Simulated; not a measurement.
**SrCd15Te16: geometry relaxation (part 1 of 3)**

The run: geometry relaxation of SrCd15Te16 (defect cell, 32 atoms in the cell). Method and program: DFT PBE, scalar-relativistic, plane waves, PAW, no spin polarisation.

The structure derives from a Materials Project entry. It belongs to a series of runs on one base structure; here: Sr_Cd, charge +0, atoms relaxed at the host's cell.

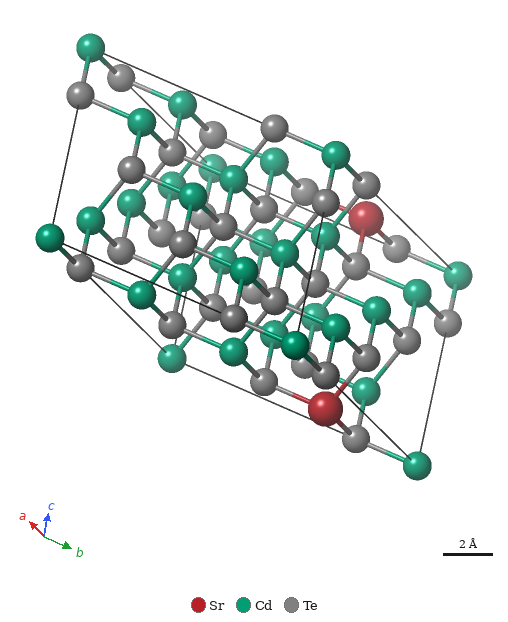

Fig. 1: The input geometry (ball-and-stick view of the cell of the calculation, seen at an oblique angle). Near neighbours in the crystal (not all of them lie inside the picture): Sr has 4 Te at 2.87 Å; Cd has 4 Te at 2.87 Å; Te has 3 Cd at 2.87 Å and 1 Sr at 2.87 Å; Te has 4 Cd at 2.87 Å.

**Results in brief**

| quantity | value |
| --- | --- |
| outcome | converged |
| electrons treated | 566 |
| free energy | −239056.8345 eV |
| Fermi energy | 7.422 eV |
| gap on the k-point mesh | 2.18 eV |
| final volume | 1160.49 Å³ |
| largest force (length of the vector) at the end | 0.017 eV/Å |
| hardware | 8 threads of Arm Neoverse V2, 24 GiB of memory available, shared host |
| wall time | 81 s (CPU time 10 min) |
| peak memory | 3.8 GiB |

**Input file**
```yaml
crystal:
  lattice:
    - [6.620040484, 6.620040484, -6.620040484]
    - [-6.620040484, -6.620040484, -6.620040484]
    - [-6.620040484, 6.620040484, 6.620040484]
  atoms:
    - { symbol: Sr, position: [0.25, 0.75, 0.0] }
    - { symbol: Cd, position: [0.5, 0.5, 0.0] }
    - { symbol: Cd, position: [0.75, 0.25, 0.0] }
    - { symbol: Cd, position: [0.75, 0.75, 0.5] }
    - { symbol: Cd, position: [0.0, 0.75, 0.25] }
    - { symbol: Cd, position: [0.25, 0.5, 0.25] }
    - { symbol: Cd, position: [0.5, 0.25, 0.25] }
    - { symbol: Cd, position: [0.75, 0.0, 0.25] }
    - { symbol: Cd, position: [0.0, 0.0, 0.0] }
    - { symbol: Cd, position: [0.5, 0.75, 0.75] }
    - { symbol: Cd, position: [0.75, 0.5, 0.75] }
    - { symbol: Cd, position: [0.0, 0.5, 0.5] }
    - { symbol: Cd, position: [0.25, 0.25, 0.5] }
    - { symbol: Cd, position: [0.5, 0.0, 0.5] }
    - { symbol: Cd, position: [0.0, 0.25, 0.75] }
    - { symbol: Cd, position: [0.25, 0.0, 0.75] }
    - { symbol: Te, position: [0.25, 0.5, 0.0] }
    - { symbol: Te, position: [0.5, 0.25, 0.0] }
    - { symbol: Te, position: [0.75, 0.0, 0.0] }
    - { symbol: Te, position: [0.75, 0.5, 0.5] }
    - { symbol: Te, position: [0.0, 0.5, 0.25] }
    - { symbol: Te, position: [0.25, 0.25, 0.25] }
    - { symbol: Te, position: [0.5, 0.0, 0.25] }
    - { symbol: Te, position: [0.75, 0.75, 0.25] }
    - { symbol: Te, position: [0.0, 0.75, 0.0] }
    - { symbol: Te, position: [0.5, 0.5, 0.75] }
    - { symbol: Te, position: [0.75, 0.25, 0.75] }
    - { symbol: Te, position: [0.0, 0.25, 0.5] }
    - { symbol: Te, position: [0.25, 0.0, 0.5] }
    - { symbol: Te, position: [0.5, 0.75, 0.5] }
    - { symbol: Te, position: [0.0, 0.0, 0.75] }
    - { symbol: Te, position: [0.25, 0.75, 0.75] }
  host:
    lattice:
      - [0.0, 3.310020242, 3.310020242]
      - [3.310020242, 0.0, 3.310020242]
      - [3.310020242, 3.310020242, 0.0]
    atoms:
      - { symbol: Cd, position: [0.0, 0.0, 0.0] }
      - { symbol: Te, position: [0.25, 0.25, 0.25] }
basis:
  ecutwfc: 420
  xc_grid: 2
kpoints:
  mp_grid: { grid: [2, 2, 2], shift: [0.5, 0.5, 0.5] }
hamiltonian:
  xc: pbe
scf:
  occupations: { method: gaussian, width: 0.02 }
output:
  forces: true
  stress: false
  eigenvalues: true
  charged_corrections: { defect_position: [0.25, 0.75, 0.0] }
  write_density: true
  write_potential: true
  elf: true
  volumetric_format: npy
relax:
  adjacent_minimum: "off"
  f_tol: 0.03
  max_steps: 40
```

Command:
```bash
dft run input.yaml --threads 8 --pin off --max-ram 16384MiB --backend cpu --events-out ev --progress --plain --runs-dir out
```

**The program's output**
```
Engine: dft, aarch64-unknown-linux-gnu
Pseudopotentials: kind: paw
Pseudopotential: Sr, paw, valence charge 10, recommended cutoff 420 eV (normal), Sr.paw
Pseudopotential: Cd, paw, valence charge 20, recommended cutoff 420 eV (normal), Cd.paw
Pseudopotential: Te, paw, valence charge 16, recommended cutoff 420 eV (normal), Te.paw
Functional definition: PBE
  parameter kappa = 0.804
  parameter beta = 0.06672455060314922
  exchange = pbe_x(kappa = kappa, mu = beta*pi^2/3)
  correlation = pbe_c(beta = beta)
Crystal: 32 atoms, lattice volume = 1160.491 Å³
Basis set: ecut = 420 eV, 22663 PW (Γ), exchange–correlation on 160×160×160 points (8 copies of the dense FFT grid, shifted against one another)
Bands: 340, of which v1, the nominal top of the filled ones, is band 283 counted from 1 (282 counted from 0)
Symmetry: 24 space group operations
Space group: I-43m (ITA 217), of the structure as read, at distance tolerance 1.1e-4 Å
k-points: 2 of 8 (time reversal used)
Non-local potential: Sr, projectors of the file, l = 0: 3, l = 1: 2, l = 2: 2
Non-local potential: Cd, projectors of the file, l = 0: 3, l = 1: 2, l = 2: 2, l = 3: 1
Non-local potential: Te, projectors of the file, l = 0: 2, l = 1: 2, l = 2: 2, l = 3: 2
PAW form: soft (Blöchl's): semilocal exchange-correlation on the pseudo side does not see the compensation charge
PAW one-centre angular grid: Sr, 110 points (default); XC on 64 Gauss nodes
PAW one-centre angular grid: Cd, 590 points (default); XC on 64 Gauss nodes
PAW one-centre angular grid: Te, 590 points (default); XC on 64 Gauss nodes
Initial density: superposition of atomic densities (neutral atoms: chi_scale 0, normalization atom), corrected by the library's trained network
Initial wavefunctions: pseudopotential atomic-orbital guess
Functional: x = pbe(κ = 0.804, μ = 0.2195149727645171), c = pbe(β = 0.06672455060314922)
SCF iter   1: F=—  HF=-239055.863006 eV  |F-HF|=—  |Δ(HF+E_count)|=         —  Δρ=1.45e-3  dr2=7.34e-2  ethr=1.77e-3  ⟨swp⟩=6.0  Hψ=2596  notcnv=0  defer=56
preconditioner: auto → Resta (q_TF=auto, 2.421 Å⁻¹)  ε∞=3.8  [insulator: Δε(μ)=2.174 eV  Ē_g=10.959 eV  σ=0.020 eV  W_gap=1.00  n_scr=320 (ndim 8)  ℏωp=18.4 eV  f_vac=0.202  D(μ)=0.00/eV (n_scr^D=0)  ε∞_Penn≈3.8]
SCF iter   2: F=—  HF=-239055.854648 eV  |F-HF|=—  |Δ(HF+E_count)|=   8.36e-3  Δρ=7.18e-4  dr2=1.45e-2  ethr=1.30e-5  ⟨swp⟩=3.0  Hψ=1078  notcnv=0  defer=104
SCF iter   3: F=—  HF=-239055.855136 eV  |F-HF|=—  |Δ(HF+E_count)|=   4.88e-4  Δρ=1.92e-4  dr2=1.11e-3  ethr=2.56e-6  ⟨swp⟩=2.0  Hψ=864  notcnv=0  defer=104
SCF iter   4: F=—  HF=-239055.855824 eV  |F-HF|=—  |Δ(HF+E_count)|=   6.88e-4  Δρ=8.87e-5  dr2=2.02e-4  ethr=1.96e-7  ⟨swp⟩=2.0  Hψ=860  notcnv=0  defer=104
SCF iter   5: F=—  HF=-239055.856166 eV  |F-HF|=—  |Δ(HF+E_count)|=   3.41e-4  Δρ=3.01e-5  dr2=1.40e-5  ethr=3.56e-8  ⟨swp⟩=2.0  Hψ=854  notcnv=0  defer=104
SCF iter   6: F=-239055.856200 eV  HF=-239055.856198 eV  |F-HF|=1.55e-6  |Δ(HF+E_count)|=   3.29e-5  Δρ=1.25e-5  dr2=1.55e-6  ethr=2.47e-9  ⟨swp⟩=19.0  Hψ=7667  notcnv=0
SCF 1 converged in 6 iterations: F = -239055.856200 eV  dr2 = 1.55e-6
  greatest PAW one-centre occupation: 1.000 electrons in one spin orbital (limit 2), on the Cd atom at site 3 (counted from 0), in its partial waves of l = 0
relax step   1: F+E_penalty+E_count = -239055.85620002 eV  Δ(F+E_penalty+E_count) = +0.000e0 eV  max|allowed force component| = 1.088e0 eV/Å  Δτ_max = 0.0000 Å  (6 SCF iters, dr2 threshold 2.25e-5 eV, accepted)
Initial density: handed on by an earlier stage of this run
Initial wavefunctions: those handed on with the density
iter 1 solved again at ethr=3.10e-5 eV; its pass at ethr=3.10e-3 eV (dr2=1.76e-1 eV) is discarded
SCF iter   1: F=—  HF=-239056.766494 eV  |F-HF|=—  |Δ(HF+E_count)|=         —  Δρ=3.53e-3  dr2=1.80e-1  ethr=3.10e-5  ⟨swp⟩=2.0  Hψ=2313  notcnv=0  defer=104
preconditioner: auto → Resta (q_TF=auto, 2.421 Å⁻¹)  ε∞=3.8  [insulator: Δε(μ)=2.194 eV  Ē_g=10.974 eV  σ=0.020 eV  W_gap=1.00  n_scr=320 (ndim 8)  ℏωp=18.4 eV  f_vac=0.201  D(μ)=0.00/eV (n_scr^D=0)  ε∞_Penn≈3.8]
SCF iter   2: F=—  HF=-239056.721806 eV  |F-HF|=—  |Δ(HF+E_count)|=   4.47e-2  Δρ=1.69e-3  dr2=4.75e-2  ethr=3.10e-5  ⟨swp⟩=2.5  Hψ=913  notcnv=0  defer=104
SCF iter   3: F=—  HF=-239056.708647 eV  |F-HF|=—  |Δ(HF+E_count)|=   1.32e-2  Δρ=2.58e-4  dr2=1.16e-3  ethr=8.40e-6  ⟨swp⟩=2.5  Hψ=913  notcnv=0  defer=104
SCF iter   4: F=—  HF=-239056.708465 eV  |F-HF|=—  |Δ(HF+E_count)|=   1.82e-4  Δρ=8.53e-5  dr2=1.00e-4  ethr=2.04e-7  ⟨swp⟩=2.0  Hψ=950  notcnv=0  defer=104
SCF iter   5: F=-239056.708494 eV  HF=-239056.708493 eV  |F-HF|=9.13e-7  |Δ(HF+E_count)|=   2.75e-5  Δρ=3.29e-5  dr2=1.43e-5  ethr=1.31e-8  ⟨swp⟩=19.5  Hψ=7146  notcnv=0
SCF 2 converged in 5 iterations: F = -239056.708494 eV  dr2 = 1.43e-5
  greatest PAW one-centre occupation: 1.000 electrons in one spin orbital (limit 2), on the Cd atom at site 15 (counted from 0), in its partial waves of l = 0
relax step   2: F+E_penalty+E_count = -239056.70849376 eV  Δ(F+E_penalty+E_count) = -8.523e-1 eV  max|allowed force component| = 2.036e-1 eV/Å  Δτ_max = 0.1970 Å  (5 SCF iters, dr2 threshold 7.40e-5 eV, accepted)
SCF iter   1: F=—  HF=-239056.840716 eV  |F-HF|=—  |Δ(HF+E_count)|=         —  Δρ=2.63e-3  dr2=6.55e-2  ethr=1.68e-4  ⟨swp⟩=5.0  Hψ=1383  notcnv=0  defer=104
preconditioner: auto → Resta (q_TF=auto, 2.421 Å⁻¹)  ε∞=3.8  [insulator: Δε(μ)=2.190 eV  Ē_g=10.967 eV  σ=0.020 eV  W_gap=1.00  n_scr=320 (ndim 8)  ℏωp=18.4 eV  f_vac=0.200  D(μ)=0.00/eV (n_scr^D=0)  ε∞_Penn≈3.8]
SCF iter   2: F=—  HF=-239056.825613 eV  |F-HF|=—  |Δ(HF+E_count)|=   1.51e-2  Δρ=1.28e-3  dr2=1.37e-2  ethr=1.16e-5  ⟨swp⟩=3.0  Hψ=1238  notcnv=0  defer=104
SCF iter   3: F=—  HF=-239056.824052 eV  |F-HF|=—  |Δ(HF+E_count)|=   1.56e-3  Δρ=2.91e-4  dr2=1.05e-3  ethr=2.43e-6  ⟨swp⟩=2.0  Hψ=886  notcnv=0  defer=104
SCF iter   4: F=—  HF=-239056.824872 eV  |F-HF|=—  |Δ(HF+E_count)|=   8.19e-4  Δρ=6.58e-5  dr2=4.93e-5  ethr=1.85e-7  ⟨swp⟩=2.0  Hψ=860  notcnv=0  defer=104
SCF iter   5: F=—  HF=-239056.824893 eV  |F-HF|=—  |Δ(HF+E_count)|=   2.15e-5  Δρ=2.62e-5  dr2=8.60e-6  ethr=8.71e-9  ⟨swp⟩=2.0  Hψ=1040  notcnv=0  defer=104
SCF iter   6: F=-239056.824901 eV  HF=-239056.824901 eV  |F-HF|=1.16e-7  |Δ(HF+E_count)|=   7.78e-6  Δρ=1.26e-5  dr2=1.71e-6  ethr=4.58e-10  ⟨swp⟩=19.0  Hψ=6790  notcnv=0
SCF 3 converged in 6 iterations: F = -239056.824901 eV  dr2 = 1.71e-6
  greatest PAW one-centre occupation: 1.000 electrons in one spin orbital (limit 2), on the Cd atom at site 2 (counted from 0), in its partial waves of l = 0
relax step   3: F+E_penalty+E_count = -239056.82490095 eV  Δ(F+E_penalty+E_count) = -1.164e-1 eV  max|allowed force component| = 7.071e-2 eV/Å  Δτ_max = 0.0660 Å  (6 SCF iters, dr2 threshold 2.59e-6 eV, accepted)
SCF iter   1: F=—  HF=-239056.834521 eV  |F-HF|=—  |Δ(HF+E_count)|=         —  Δρ=5.56e-4  dr2=3.04e-3  ethr=5.68e-6  ⟨swp⟩=4.0  Hψ=1200  notcnv=0  defer=104
preconditioner: auto → Resta (q_TF=auto, 2.421 Å⁻¹)  ε∞=3.8  [insulator: Δε(μ)=2.184 eV  Ē_g=10.965 eV  σ=0.020 eV  W_gap=1.00  n_scr=320 (ndim 8)  ℏωp=18.4 eV  f_vac=0.200  D(μ)=0.00/eV (n_scr^D=0)  ε∞_Penn≈3.8]
SCF iter   2: F=—  HF=-239056.833762 eV  |F-HF|=—  |Δ(HF+E_count)|=   7.59e-4  Δρ=2.63e-4  dr2=6.82e-4  ethr=5.37e-7  ⟨swp⟩=2.0  Hψ=1108  notcnv=0  defer=104
SCF iter   3: F=—  HF=-239056.833654 eV  |F-HF|=—  |Δ(HF+E_count)|=   1.07e-4  Δρ=5.54e-5  dr2=3.57e-5  ethr=1.21e-7  ⟨swp⟩=2.0  Hψ=902  notcnv=0  defer=104
SCF iter   4: F=—  HF=-239056.834455 eV  |F-HF|=—  |Δ(HF+E_count)|=   8.01e-4  Δρ=1.47e-5  dr2=3.04e-6  ethr=6.30e-9  ⟨swp⟩=2.0  Hψ=902  notcnv=0  defer=104
SCF iter   5: F=—  HF=-239056.834457 eV  |F-HF|=—  |Δ(HF+E_count)|=   1.42e-6  Δρ=5.24e-6  dr2=4.77e-7  ethr=5.37e-10  ⟨swp⟩=2.0  Hψ=1040  notcnv=0  defer=104
SCF iter   6: F=—  HF=-239056.834457 eV  |F-HF|=—  |Δ(HF+E_count)|=   4.41e-7  Δρ=3.06e-6  dr2=1.13e-7  ethr=1.77e-11  ⟨swp⟩=16.5  Hψ=5308  notcnv=0
SCF iter   7: F=-239056.834457 eV  HF=-239056.834457 eV  |F-HF|=1.54e-8  |Δ(HF+E_count)|=   3.91e-8  Δρ=7.95e-7  dr2=1.04e-8  ethr=1.77e-11  ⟨swp⟩=9.0  Hψ=4019  notcnv=0
SCF 4 converged in 7 iterations: F = -239056.834457 eV  dr2 = 1.04e-8
relax step   4: F+E_penalty+E_count = -239056.83445702 eV  Δ(F+E_penalty+E_count) = -9.556e-3 eV  max|allowed force component| = 9.870e-3 eV/Å  Δτ_max = 0.0221 Å  (7 SCF iters, accepted)
```

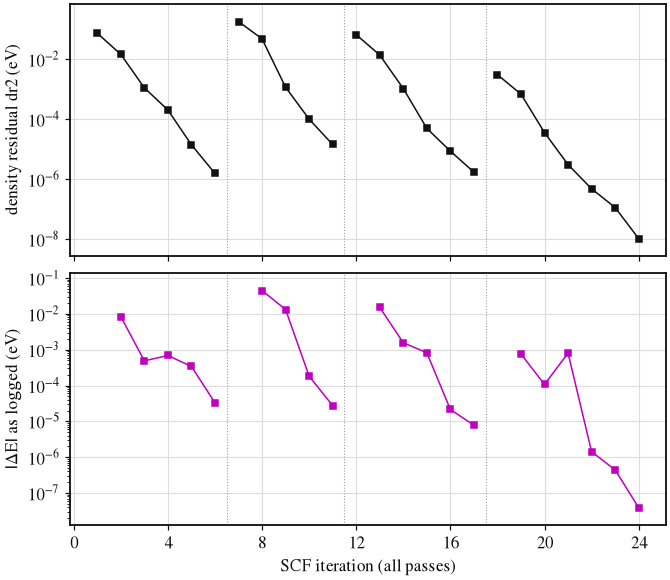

Fig. 2: Convergence of the self-consistent field: density residual dr2 and size of the energy change against the SCF iteration. The dotted lines part the SCF passes of the relaxation: geometry steps, rejected trials and re-solves on a re-selected basis. The passes take 6, 5, 6 and 7 iterations.

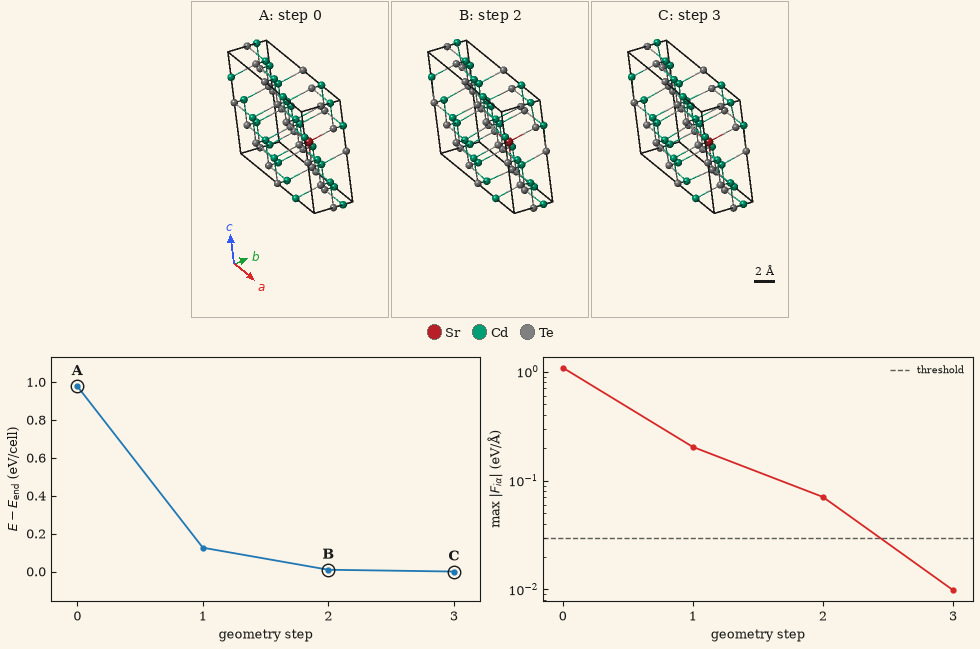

Fig. 3: Frames of the relaxation (ball-and-stick view of the cell of the calculation (origin shifted), seen slightly off an axis) above the curves, on which the letters mark them (the first geometry is step 0 here and step 1 in the log).

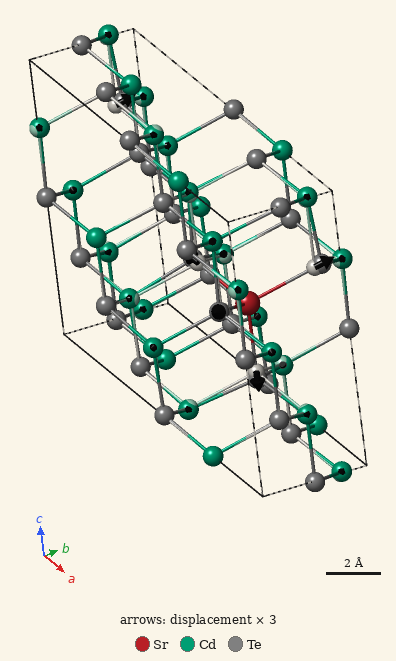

Fig. 4: Start (faint) and end (solid) with the displacements as black arrows, magnified 3 times (ball-and-stick view of the cell of the calculation (origin shifted), seen slightly off an axis). The largest moves, 0.29 Å, are those of Te17, Te23, Te25 and Te32. By element the largest moves are Te 0.29 Å, Cd 0.08 Å. Sr stays in place. The cell doesn't change. Distances before and after: Sr1–Te17 2.867 → 3.152 Å, Cd10–Te30 2.867 → 2.841 Å, Cd10–Te19 2.867 → 2.862 Å. Among the angles that change: Te25–Cd11–Te26 109.5° → 104.3°, Sr1–Te17–Cd2 109.5° → 105.0°, Cd2–Te17–Cd6 109.5° → 113.6°. After 3 geometry steps the energy has fallen by 0.978 eV per cell of the calculation. Largest force component: 1.1 eV/Å at the start, 0.0099 eV/Å at the end. (Atoms are counted from 1 in the order of the input.)

```
SCF converged after 7 iterations
Free energy (F): -239056.834457 eV
Harris-Foulkes:  -239056.834457 eV  (|F-HF|=1.54e-8)
Internal energy: -239056.834457 eV  (E = F + TS)
E sigma→0 (E₀):  -239056.834457 eV
Fermi energy:    7.422317 eV
--- Per-component energies (eV) ---
  E_band       = -12589.446718
  E_kinetic    = 10700.242715
  E_local      = -87152.160874  (includes V_loc(G=0)·N_el)
  E_nonlocal   = -4258.586713
  E_hartree    = 43750.418456
  E_xc         = -4808.170830
  E_vxc        = -5145.970983  (∫ρ·V_xc dr)
  E_paw        = -138547.633557  (= ΣΔE_a)
  E_vpaw       = -14233.811358  (= ΣTr[D̂ρ^β])
  E_aug_tail   = -0.002651  (compensation charges beyond the density's cutoff)
  E_ewald      = -58740.941002
  E_smearing   = -0.000000  (= −TS)
  E_closure    = 0.000000  (closes the sum)
  Σ components = -239056.834457   (vs F -239056.834457, Δ=0.00e0)
--- Forces (eV/Å), atoms counted from 1 ---
  atom   1  Sr     0.00000000     0.00000000     0.00000000
  atom   2  Cd    -0.00733308    -0.00733308     0.00272689
  atom   3  Cd     0.00000000     0.00000000    -0.00000000
  atom   4  Cd     0.00000000    -0.00000000     0.00000000
  atom   5  Cd     0.00733308    -0.00272689    -0.00733308
  atom   6  Cd     0.00272689    -0.00733308    -0.00733308
  atom   7  Cd     0.00733308     0.00272689     0.00733308
  atom   8  Cd    -0.00272689    -0.00733308     0.00733308
  atom   9  Cd     0.00733308     0.00733308     0.00272689
  atom  10  Cd    -0.00733308    -0.00272689     0.00733308
  atom  11  Cd    -0.00272689     0.00733308    -0.00733308
  atom  12  Cd    -0.00733308     0.00733308    -0.00272689
  atom  13  Cd     0.00000000    -0.00000000    -0.00000000
  atom  14  Cd     0.00733308    -0.00733308    -0.00272689
  atom  15  Cd    -0.00733308     0.00272689    -0.00733308
  atom  16  Cd     0.00272689     0.00733308     0.00733308
  atom  17  Te     0.00986983     0.00986983     0.00986983
  atom  18  Te     0.00436814     0.00436814     0.00712766
  atom  19  Te    -0.00436814    -0.00436814     0.00712766
  atom  20  Te    -0.00436814     0.00712766    -0.00436814
  atom  21  Te     0.00436814    -0.00436814    -0.00712766
  atom  22  Te     0.00712766     0.00436814     0.00436814
  atom  23  Te    -0.00986983     0.00986983    -0.00986983
  atom  24  Te    -0.00436814    -0.00712766     0.00436814
  atom  25  Te    -0.00986983    -0.00986983     0.00986983
  atom  26  Te    -0.00712766    -0.00436814     0.00436814
  atom  27  Te    -0.00436814     0.00436814    -0.00712766
  atom  28  Te    -0.00712766     0.00436814    -0.00436814
  atom  29  Te     0.00712766    -0.00436814    -0.00436814
  atom  30  Te     0.00436814    -0.00712766    -0.00436814
  atom  31  Te     0.00436814     0.00712766     0.00436814
  atom  32  Te     0.00986983    -0.00986983    -0.00986983
  max |Σ_I F_I| component: 5.20e-18 eV/Å
--- Band table (eV) ---
```
